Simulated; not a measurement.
System: CsH.

Input file:

```
crystal:
  lattice:
    - [4.0056256121, 0.0, 0.0]
    - [0.0, 4.0056256121, 0.0]
    - [0.0, 0.0, 3.8130657897]
  atoms:
    - { symbol: Cs, position: [0.0, 0.0, 0.0] }
    - { symbol: H, position: [0.5, 0.5, 0.5] }
kpoints:
  mp_grid: { grid: [4, 4, 4] }
  band_path:
    path: [[0.0, 0.0, 0.0], [0.0, 0.5, 0.0], [0.5, 0.5, 0.0], [0.5, 0.5, 0.5]]
    npoints: 1
hamiltonian:
  xc: hse06
scf:
  occupations: { method: fixed }
  n_extra_bands: 4
output:
  forces: true
  stress: true
  eigenvalues: true
  write_density: true
  write_potential: true
  elf: true
  volumetric_format: npy
```

Launched as:

```sh
dft run input.yaml --threads 4 --pin off --max-ram 4608MiB --backend cpu --events-out ev --progress --plain --runs-dir out
```

Below, planes, directions and counts refer to the conventional cell (a = 4.01 Å, b = 4.01 Å, c = 3.81 Å, α = 90.00°, β = 90.00°, γ = 90.00°).

Space group P4/mmm; a cell that goes back to a database of computed crystals (as listed there, or changed since), not necessarily the ambient phase; started from the database structure prototype, which need not be the ambient phase; changed on purpose from its base cell (biaxial xy strain +5.0%).

All numbers below come from DFT, HSE06, plane waves, PAW.

**Predict the valence pseudo-density and electron localisation function between the atoms.**

Cs–H (3.41 Å): ρ at the midpoint is about 0.06 e/Å³; the ELF climbs to about 1 towards the hydrogen.

**Does the calculation make it a metal, or give it a gap?**

It is gapped, with a Kohn–Sham gap of 3.3 eV on the k-point mesh, an upper bound to the gap of this method.

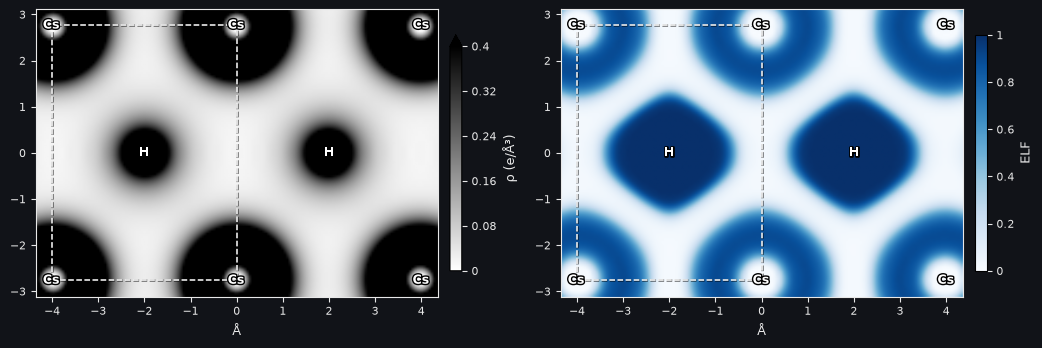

Computed valence pseudo-density and electron localisation function on the (101) plane of the conventional cell, in this order. 

In a PAW calculation such maps are meaningful between the atoms, not at the nuclei.

Run time: the HSE06 single point behind this (2 atoms in its input) needed 13 s of wall time on 4 threads of Arm Neoverse V1, with a peak memory of 0.8 GiB. The host was shared, so the time is rough. The program was a development build.
